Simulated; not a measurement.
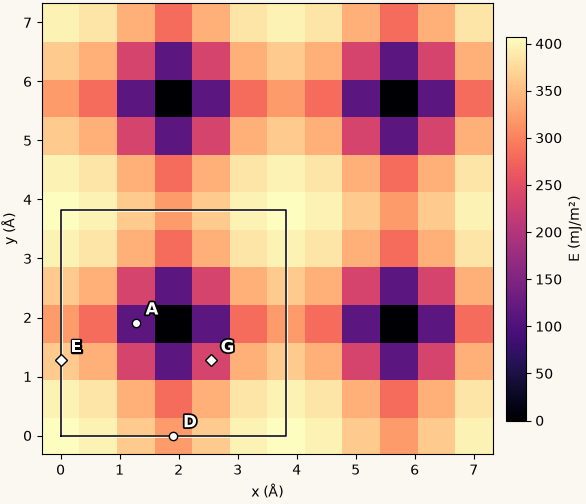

A bilayer of two SnO sheets, the upper one turned by 180 degrees about the normal (8 atoms in the cell). The upper layer of a bilayer is slid over the lower one; relaxed at each slide: the heights of all atoms; the origin of the map has Sn5 above Sn4. Places are given modulo a cell vector. The map is drawn in real space over the plane of the slide. The scan uses a 6 × 6 grid; 10 points were computed and 26 follow by symmetry. Energies are in mJ/m², from the lowest grid point. The relaxed layer distance jumps between some neighbouring points. Computed with an electronic-structure code, DFT PBE+D3(BJ), scalar-relativistic, plane waves, PAW. Settings: cutoff 420 eV, k-mesh 7×7×1, gaussian smearing 0.05 eV, no spin polarisation.

In the figure: one coloured cell a grid point, the outline of one cell of the 2 × 2 shown, lettered points.

Is E the lowest point of the computed grid?

No. E lies 362 mJ/m² above the lowest grid point, which is at (3/6, 3/6) of the cell vectors.

Rank the lettered points by energy, lowest first.

A (113 mJ/m²), G (234 mJ/m²), D (321 mJ/m²), E (362 mJ/m²).

PAW datasets: the set soft_1.

Cost: the run behind this (8 atoms in its input) took 21 min on one thread of Arm Neoverse V2. Command: `dft run input.yaml --threads 1 --pin off --max-ram 3072MiB --backend cpu --events-out ev --progress --plain --runs-dir out`. The host was shared, so the time is rough. The program was a development build.
